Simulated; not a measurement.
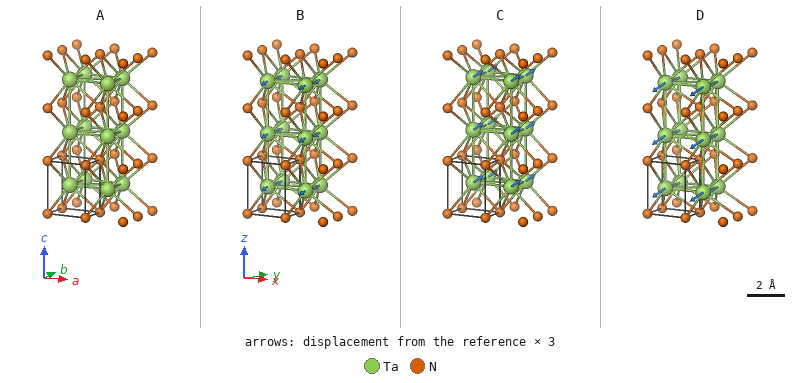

A scan of solid TaN (P-6m2): the whole Ta sublattice is shifted rigidly, along Cartesian [1 1 1], all else fixed. A ball-and-stick model of the cell of the calculation, repeated 2 × 2 × 3 with one cell outlined, seen slightly off an axis. Blue arrows: displacements from the reference.

The calculation used an electronic-structure code, DFT PBEsol, scalar-relativistic, plane waves, PAW. (plane-wave cutoff 420 eV; k-point mesh 18 × 18 × 16; occupations gaussian; smearing width 0.15 eV; no spin polarisation). Energies (free energies at the smearing named) are counted from the cell as listed in its source, which wasn't relaxed.

Q: Rank the frames from lowest to highest energy.

A: Lowest first: A (the displacement 0.00 Å, 0 meV/cell), B (the displacement −0.15 Å, 147 meV/cell), C (the displacement 0.225 Å, 358 meV/cell), D (the displacement −0.30 Å, 594 meV/cell). Over the whole scan: the lowest computed point lies at the displacement 0.00 Å (0 meV/cell). The end points stand at 594 meV/cell (−0.30 Å) and 358 meV/cell (0.225 Å). A fit over the points gives a curvature at zero of about 14 eV/Å² per cell. At the highest point the shortest interatomic distance is 1.99 Å, against 2.23 Å in the reference. The distortion takes the space group from P-6m2 to P1.

Cost: 5 of the runs behind this (PBEsol single point; inputs of 2 atoms) took 8.9 to 82 s of wall time each (median 56 s), on one thread of Arm Neoverse V2 or Intel Xeon Platinum 8259CL (Skylake/Cascade Lake). Launch command: `dft run input.yaml --threads 1 --pin off --max-ram 2560MiB --backend cpu --events-out ev --progress --plain --runs-dir out`. The hosts were shared with other jobs. The program was a development build.
